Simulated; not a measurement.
## Electronic structure of BeS in real space

```xyz
4
Lattice="0.0000 -2.4190 -2.4190 0.0000 2.4190 -2.4190 4.7253 0.0000 0.0000" Properties=species:S:1:pos:R:3 pbc="T T T"
Be    2.3267    0.0000   -2.4190
Be    4.6893    0.0000    0.0000
S     3.5541   -1.2095   -1.2095
S     1.1914    1.2095   -1.2095
```

Space group Imm2; changed on purpose from its base cell (mode 4 frozen in at -0.037 Å, normal strain along x -0.0233); not relaxed (largest force 0.4 eV/Å); computed pressure about 3 GPa in this cell.

Computed with an electronic-structure code, DFT PBEsol, scalar-relativistic, plane waves, PAW.

In a PAW calculation such maps are meaningful between the atoms, not at the nuclei.

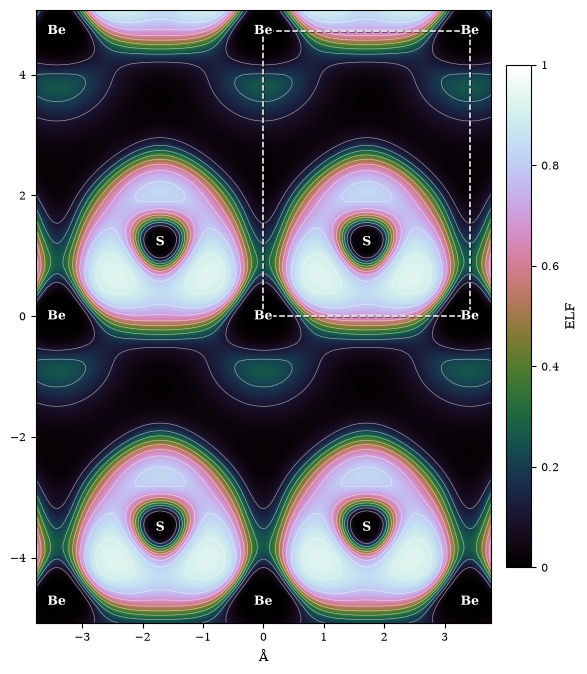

Figure 1. Electron localisation function on the (100) plane of the conventional cell.

Question: Describe what can be read from this map.

Answer: Atoms in the plane: Be and S.
Be–S (2.11 Å): the ELF peaks at about 0.95 between the atoms; a shared but strongly polarised pair.

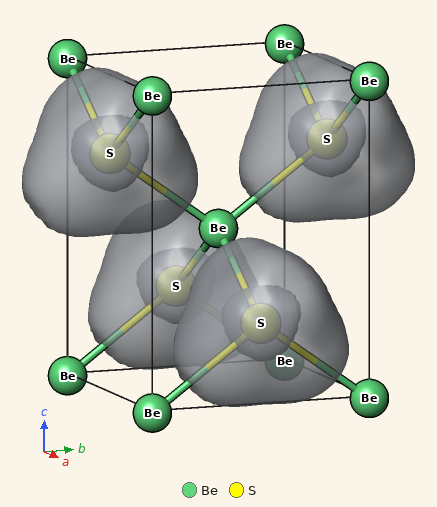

Figure 2. Isosurface of the electron localisation function at 0.7 (grey), seen slightly off an axis. Core shells and regions of very low density are left out. Sticks mark near contacts.

Question: What do the ELF domains correspond to?

Answer: At this value the surface marks out two regions wrapped around S (the valence shell of each), counted in one cell of 4 atoms. Regions shared between cells count once. Profiles from the grid: Be–S (2.05 Å): the ELF peaks at about 0.95 between the atoms, as expected for a shared but strongly polarised pair.

Question: Metal or insulator at this level of theory?

Answer: It is gapped, with a Kohn–Sham gap of 2.6 eV on the k-point mesh, an upper bound to the gap of this method.

Timing: the PBEsol single point behind this (2 atoms in its input) took 3.7 s of wall time on one thread of Arm Neoverse V2, with a peak memory of 0.28 GiB. Command: `dft run input.yaml --threads 1 --pin off --max-ram 2048MiB --backend cpu --events-out ev --progress --plain --runs-dir out`. The host was shared, and the program was a development build.
